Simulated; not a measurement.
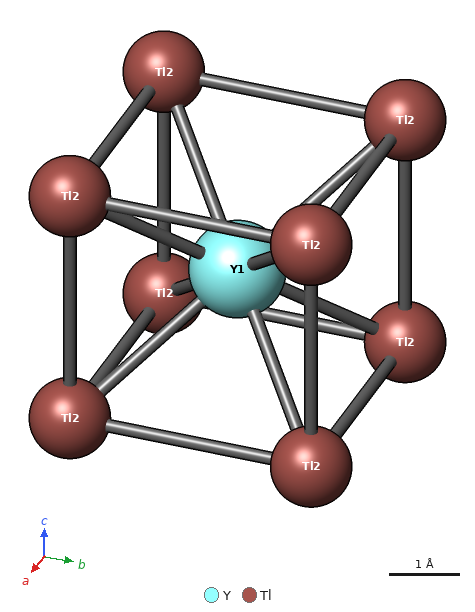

This is a crystal of YTl (set up in Pm-3m). Style: ball-and-stick. Shown: the cell of the calculation, from a free direction.

Level of theory: DFT PBEsol, scalar-relativistic, plane waves, PAW. Settings: plane-wave cutoff 420 eV; k-point mesh 14 × 14 × 14; occupations gaussian; smearing width 0.1 eV; no spin polarisation.

Change: Strain along c alone, −6.0 %, is applied. Symmetry leaves the atoms no freedom, so this is a single point.

### What does the calculation give for the changed structure?

Near-neighbour distances before and after: Y–Y 3.736 → 3.512 to 3.736 Å, Tl–Tl 3.736 → 3.512 to 3.736 Å, Tl–Y 3.235 → 3.172 Å. The space group (tolerance 0.01 Å) goes from Pm-3m (No. 221) to P4/mmm (No. 123). Energy change: +24.3 meV per atom. Pressure: −0.1 GPa before, 4.5 GPa after. The principal stresses (compression positive) are 5.6 GPa along c and 4.0 GPa across it. All forces vanish by symmetry. It is metallic before and after.

Drawn alike, the variant:

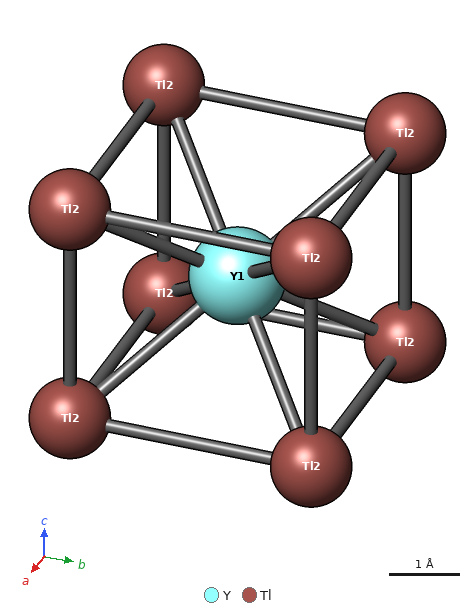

Of two of the runs behind this (PBEsol single point; inputs of 2 atoms), the shorter took 5.5 s of wall time and the longer 13 s, on one thread of Arm Neoverse V1. The hosts were shared, so the times are rough. The program was a development build.
